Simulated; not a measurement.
## Run report: Co$_{2}$Ge, geometry relaxation (part 2 of 2)

Continued. System: Co$_{2}$Ge (6 atoms in the cell). Method: DFT PBEsol, scalar-relativistic, plane waves, PAW, no spin polarisation; cutoff 420 eV, 12×12×8 k-mesh, Gaussian smearing of 0.1 eV. The structure derives from a Materials Project entry.

Geometry of the input (Å; fractional positions):
```
3.9456  0.0000  0.0000
-1.9728  3.4170  0.0000
0.0000  0.0000  4.9309
Co 0.6667  0.3333  0.2500
Co 0.0000  0.0000  0.5000
Co 0.0000  0.0000  0.0000
Co 0.3333  0.6667  0.7500
Ge 0.3333  0.6667  0.2500
Ge 0.6667  0.3333  0.7500
```

```
basis re-selected at this cell: Δ(F+E_penalty+E_count) = -5.506e-5 eV, ΔP = +0.002 GPa vs the last step (what re-selecting the basis moved, of the pressure what is left beyond the Pulay correction that the steps carried, after the strain that the cell walked since its last selection, with what the two solves' SCF thresholds leave and, on support functions, any second-order correction that the steps lacked; it is no measure of the basis error at this ecutwfc). This SCF's stress stands 4.43e-3 GPa from its target on what of the cell is left free (relax.cell.stress_tol is 5.00e-2 GPa) and its largest allowed force component is 3.75e-16 eV/Å (relax.f_tol is 5.00e-3 eV/Å): within both
SCF converged after 8 iterations
Free energy (F): -28879.909894 eV
Harris-Foulkes:  -28879.909894 eV  (|F-HF|=3.64e-12)
Internal energy: -28879.879578 eV  (E = F + TS)
E sigma→0 (E₀):  -28879.894736 eV
Entropy (-TS):   -0.030316 eV (-5.053 meV/atom)
Fermi energy:    18.747228 eV
--- Per-component energies (eV) ---
  E_band       = -959.701020
  E_kinetic    = 2056.406666
  E_local      = -14999.483792  (includes V_loc(G=0)·N_el)
  E_nonlocal   = 2684.452600
  E_hartree    = 6428.271612
  E_xc         = -786.197943
  E_vxc        = -954.715764  (∫ρ·V_xc dr)
  E_paw        = -9904.174845  (= ΣΔE_a)
  E_vpaw       = -2602.904772  (= ΣTr[D̂ρ^β])
  E_aug_tail   = 0.000809  (compensation charges beyond the density's cutoff)
  E_ewald      = -14361.744236
  E_core_change = 2.589549  (= ΣΔE_core)
  E_smearing   = -0.030316  (= −TS)
  E_closure    = 0.000000  (closes the sum)
  Σ components = -28879.909894   (vs F -28879.909894, Δ=0.00e0)
--- Forces (eV/Å), atoms counted from 1 ---
  atom   1  Co    -0.00000000    -0.00000000     0.00000000
  atom   2  Co    -0.00000000    -0.00000000    -0.00000000
  atom   3  Co    -0.00000000    -0.00000000     0.00000000
  atom   4  Co     0.00000000     0.00000000    -0.00000000
  atom   5  Ge     0.00000000    -0.00000000     0.00000000
  atom   6  Ge     0.00000000     0.00000000    -0.00000000
  max |Σ_I F_I| component: 2.78e-17 eV/Å
--- Stress (GPa, compression-positive) ---
        0.002529      -0.000000      -0.000000
       -0.000000       0.002529      -0.000000
       -0.000000      -0.000000      -0.004427
  P = ⅓ Tr σ = 0.0002 GPa (0.002 kbar)
--- Band table (eV; the first three rows and the last of 95) ---
  k-point 0: bands = ["-75.5653", "-75.5445", "-75.5306", "-75.5289", "-39.2198", "-39.0584", "-39.0468", "-39.0369", "-39.0369", "-39.0079", "-39.0079", "-39.0024", "-38.9105", "-38.9105", "-38.8983", "-38.8983", "-5.6877", "-5.6785", "-5.6560", "-5.6560", "-5.6187", "-5.6187", "-5.6178", "-5.6178", "-5.6158", "-5.6158", "5.8515", "10.0686", "12.6440", "14.0626", "14.0626", "15.4263", "15.4263", "15.4684", "15.7508", "15.7508", "16.0987", "16.0987", "17.5798", "17.5798", "17.7676", "18.2777", "18.2777", "18.3653", "18.3653", "18.5865", "19.0618", "19.0618", "19.7865", "21.7412", "22.3025", "22.5032", "22.5032", "22.5738", "22.5738", "23.9715", "23.9715", "24.1097"]
  k-point 1: bands = ["-75.5645", "-75.5453", "-75.5305", "-75.5290", "-39.2125", "-39.0611", "-39.0463", "-39.0359", "-39.0359", "-39.0091", "-39.0091", "-39.0076", "-38.9099", "-38.9099", "-38.8987", "-38.8987", "-5.6866", "-5.6780", "-5.6551", "-5.6551", "-5.6231", "-5.6231", "-5.6171", "-5.6171", "-5.6128", "-5.6128", "5.9482", "9.7013", "12.9601", "14.0857", "14.0857", "15.2425", "15.2425", "15.5014", "15.8951", "15.8951", "16.1049", "16.1049", "17.6423", "17.6423", "17.6775", "18.2764", "18.2764", "18.3651", "18.3651", "18.5518", "19.0134", "19.0134", "19.9575", "21.7740", "21.9920", "22.5302", "22.5302", "22.6745", "22.6745", "23.8694", "23.8694", "24.4958"]
  k-point 2: bands = ["-75.5622", "-75.5475", "-75.5304", "-75.5293", "-39.1919", "-39.0714", "-39.0449", "-39.0329", "-39.0329", "-39.0199", "-39.0125", "-39.0125", "-38.9084", "-38.9084", "-38.8998", "-38.8998", "-5.6836", "-5.6770", "-5.6524", "-5.6524", "-5.6296", "-5.6296", "-5.6153", "-5.6153", "-5.6105", "-5.6105", "6.2352", "8.9319", "13.6022", "14.1567", "14.1567", "14.9564", "14.9564", "15.5374", "16.0649", "16.0649", "16.1249", "16.1249", "17.4795", "17.8135", "17.8135", "18.2755", "18.2755", "18.3562", "18.3648", "18.3648", "18.8740", "18.8740", "20.4424", "21.5273", "21.9908", "22.6128", "22.6128", "22.9604", "22.9604", "23.6384", "23.6384", "25.1179"]
  k-point 94: bands = ["-75.5449", "-75.5449", "-75.5396", "-75.5396", "-39.1351", "-39.1351", "-39.0644", "-39.0644", "-39.0197", "-39.0197", "-38.9933", "-38.9933", "-38.9213", "-38.9213", "-38.8863", "-38.8863", "-5.6736", "-5.6736", "-5.6389", "-5.6389", "-5.6328", "-5.6328", "-5.6226", "-5.6226", "-5.6198", "-5.6198", "9.3207", "9.3207", "12.4265", "12.4265", "13.3946", "13.3946", "15.4005", "15.4005", "16.4254", "16.4254", "16.5518", "16.5518", "16.9525", "16.9525", "17.3695", "17.3695", "17.9857", "17.9857", "18.2414", "18.2414", "18.4642", "18.4642", "18.4827", "18.4827", "19.4640", "19.4640", "25.1046", "25.1046", "25.9998", "25.9998", "27.6948", "27.6948"]
--- Relaxed structure (3 steps of the walk, 3 accepted, 1 SCFs on fresh bases) ---
  F+E_penalty+E_count = -28879.90989431 eV   max|allowed force component| = 3.747e-16 eV/Å   (the final SCF, on the basis selected at the relaxed cell)
  cell:  # Å, volume = 66.5483 Å³
    - [3.9474182881882385, 0.0, 0.0]
    - [-1.9737091440941192, 3.418564516934296, 0.0]
    - [0.0, 0.0, 4.9315108722021765]
  atoms:
    - { symbol: Co, position: [0.6666666666666666, 0.3333333333333333, 0.25000000000000006] }
    - { symbol: Co, position: [1.1167651066208991e-35, -4.782575798611313e-36, 0.5000000000000001] }
    - { symbol: Co, position: [1.2892313950107193e-35, -1.3332500308149117e-36, 8.952923510298992e-38] }
    - { symbol: Co, position: [0.3333333333333333, 0.6666666666666666, 0.7500000000000001] }
    - { symbol: Ge, position: [0.3333333333333333, 0.6666666666666666, 0.25000000000000006] }
    - { symbol: Ge, position: [0.6666666666666666, 0.3333333333333333, 0.7500000000000001] }
```

Trajectory as extended XYZ (Å, eV, eV/Å), 4 frames, from step=1 to step=4
```
6
Lattice="3.9456 0.0000 0.0000 -1.9728 3.4170 0.0000 0.0000 0.0000 4.9309" Properties=species:S:1:pos:R:3:forces:R:3 step=1 energy=-28879.90984 pressure_GPa=0.25
Co    1.9728    1.1390    1.2327    0.0000   0.0000   0.0000
Co    0.0000    0.0000    2.4655    0.0000   0.0000   0.0000
Co    0.0000    0.0000    0.0000    0.0000   0.0000   0.0000
Co    0.0000    2.2780    3.6982    0.0000   0.0000   0.0000
Ge    0.0000    2.2780    1.2327    0.0000   0.0000   0.0000
Ge    1.9728    1.1390    3.6982    0.0000   0.0000   0.0000
6
Lattice="3.9467 0.0000 0.0000 -1.9734 3.4179 0.0000 0.0000 0.0000 4.9314" Properties=species:S:1:pos:R:3:forces:R:3 step=2 energy=-28879.90985 pressure_GPa=0.09
Co    1.9734    1.1393    1.2329    0.0000   0.0000   0.0000
Co    0.0000    0.0000    2.4657    0.0000   0.0000   0.0000
Co    0.0000    0.0000    0.0000    0.0000   0.0000   0.0000
Co    0.0000    2.2786    3.6986    0.0000   0.0000   0.0000
Ge    0.0000    2.2786    1.2329    0.0000   0.0000   0.0000
Ge    1.9734    1.1393    3.6986    0.0000   0.0000   0.0000
6
Lattice="3.9474 0.0000 0.0000 -1.9737 3.4186 0.0000 0.0000 0.0000 4.9315" Properties=species:S:1:pos:R:3:forces:R:3 step=3 energy=-28879.90984 pressure_GPa=-0.00
Co    1.9737    1.1395    1.2329    0.0000   0.0000   0.0000
Co    0.0000    0.0000    2.4658    0.0000   0.0000   0.0000
Co    0.0000    0.0000    0.0000    0.0000   0.0000   0.0000
Co    0.0000    2.2790    3.6986    0.0000   0.0000   0.0000
Ge    0.0000    2.2790    1.2329    0.0000   0.0000   0.0000
Ge    1.9737    1.1395    3.6986    0.0000   0.0000   0.0000
6
Lattice="3.9474 0.0000 0.0000 -1.9737 3.4186 0.0000 0.0000 0.0000 4.9315" Properties=species:S:1:pos:R:3:forces:R:3 step=4 energy=-28879.90989 pressure_GPa=0.00
Co    1.9737    1.1395    1.2329    0.0000   0.0000   0.0000
Co    0.0000    0.0000    2.4658    0.0000   0.0000   0.0000
Co    0.0000    0.0000    0.0000    0.0000   0.0000   0.0000
Co    0.0000    2.2790    3.6986    0.0000   0.0000   0.0000
Ge    0.0000    2.2790    1.2329    0.0000   0.0000   0.0000
Ge    1.9737    1.1395    3.6986    0.0000   0.0000   0.0000
```

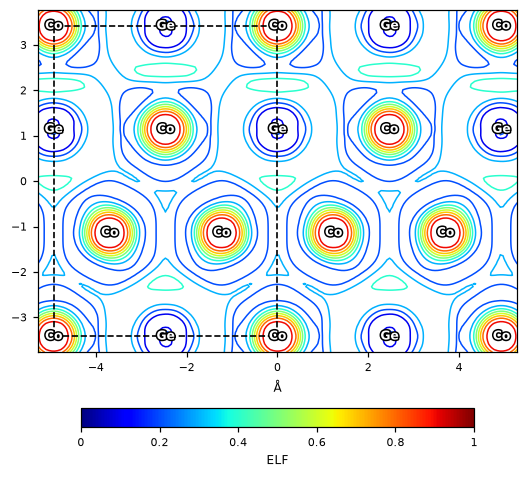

Electron localisation function on the (110) plane of the conventional cell. Atoms in the plane: Co and Ge. Co–Ge (2.28 Å): the ELF is about 0.40 at the midpoint (metallic bonding. Co–Co (2.47 Å): the ELF is about 0.30 at the midpoint (no shared electron pair). Co–Ge (2.47 Å): the ELF is about 0.35 at the midpoint, which marks nearly free electrons, as in a simple metal. Co–Co (2.59 Å): the ELF is about 0.30 at the midpoint; no shared electron pair. Co–Ge (2.59 Å): the ELF is about 0.35 at the midpoint, as expected for nearly free electrons, as in a simple metal. The strong features right at Co lie inside the PAW spheres (semicore, d or f shells) and say nothing about bonding. The fields are those of the smooth PAW valence density.

Summary

```tsv
quantity	value
outcome	converged
space group (tolerance 0.01 Å)	P6₃/mmc (194)
electrons treated	96
free energy	−28879.9099 eV
Fermi energy	18.747 eV
gap on the k-point mesh	none (metallic)
pressure	0.00 GPa
final volume	66.55 Å³
largest force (length of the vector) at the end	under 0.001 eV/Å
final cell	a = 3.947 Å, b = 3.947 Å, c = 4.932 Å, α = 90.00°, β = 90.00°, γ = 120.00°
wall time	1.7 min
peak memory	0.56 GiB
```

Notes

The run has no spin polarisation, so a magnetic state may lie lower.
